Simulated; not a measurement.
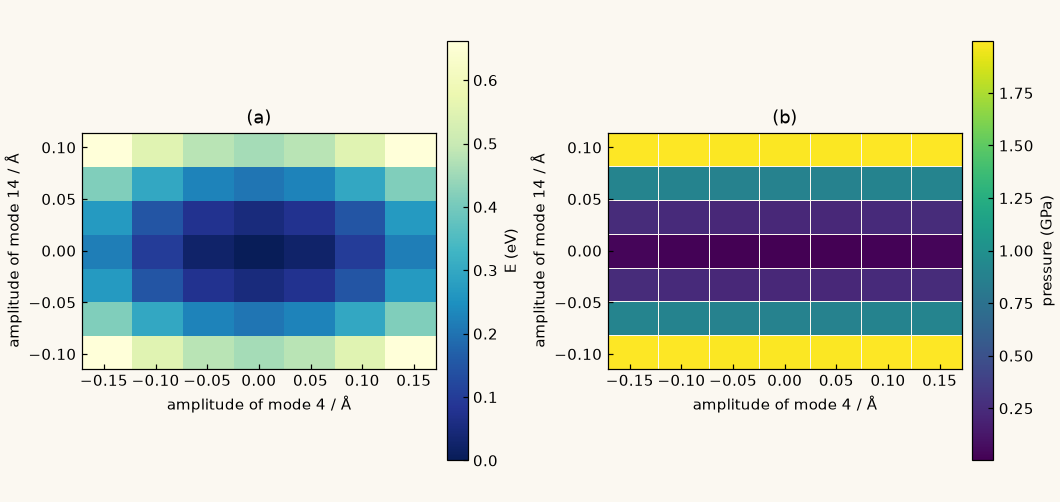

PtSe2 (P-3m1, No. 164; 6 atoms in the cell). The energy is mapped over two normal modes frozen in (zone-centre modes of the 6-atom cell of this scan, which folds in the wave vector (0, 1/2, 0) of the primitive cell). First axis: amplitude of mode 4 (101 cm⁻¹), largest displacement. Second axis: amplitude of mode 14 (212 cm⁻¹), largest displacement. Nothing is relaxed (the cell and all other modes fixed). Grid: 7 × 7 points; 16 points were computed and 33 follow by symmetry. Points are written as (first, second). Energies: eV per cell, counted from the lowest grid point. Computed with DFT PBE+D3(BJ), scalar-relativistic, plane waves, PAW. Settings: cutoff 420 eV, k-mesh 10×8×6 in the order of the run's cell vectors, gaussian smearing 0.15 eV, no spin polarisation.

Panel (a) is the energy and panel (b) the computed pressure on the same grid.

In the figure: one coloured cell a grid point.

### How does the pressure vary over the map, and what is it at the lowest grid point?

It runs from 0.00 GPa at (0.000 Å, 0.000 Å) to 2.00 GPa at (−0.147 Å, −0.098 Å). At the lowest grid point, (0.000 Å, 0.000 Å), it is 0.00 GPa.

PAW datasets: the set soft_1.

Time and hardware: the run behind this (6 atoms in its input) needed 27 min (wall time) on 2 threads of Arm Neoverse N1. Command: `dft run input.yaml --threads 2 --pin off --max-ram 4096MiB --backend cpu --events-out ev --progress --plain --runs-dir out`. The host was shared, and the program was a development build.
